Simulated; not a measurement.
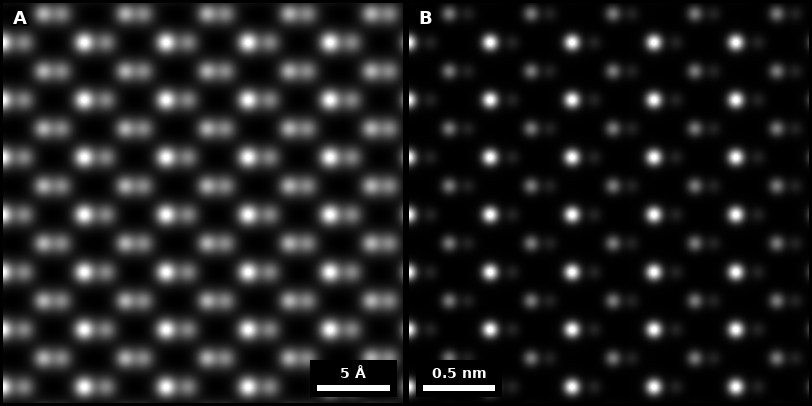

Two simulated images of the same area of InGaP$_{2}$ (P-4m2, No. 115) along [100], with a probe of 0.87 Å. One is incoherent Z contrast (Z^1.8 per atom), the other the projected potential of neutral atoms blurred by the probe (iDPC-like, thin sample). Brightness is counted from the darkest point of the image. Structure used: the end point of a relaxation with DFT PBEsol, scalar-relativistic, plane waves, PAW.

Which panel is which, and how can one tell?

B is the Z-contrast image and A the potential image. The columns of 1 P per repeat reach about 12 % of the brightest peak (1 In) in B but about 50 % in A, mainly since the potential grows much more slowly with atomic number.

Run time: the PBEsol cell relaxation behind this (8 atoms in its input) took 72 s (wall time) on one thread of Arm Neoverse V1, with a peak memory of 0.53 GiB. The host was shared, so the time is rough. The program was a development build.
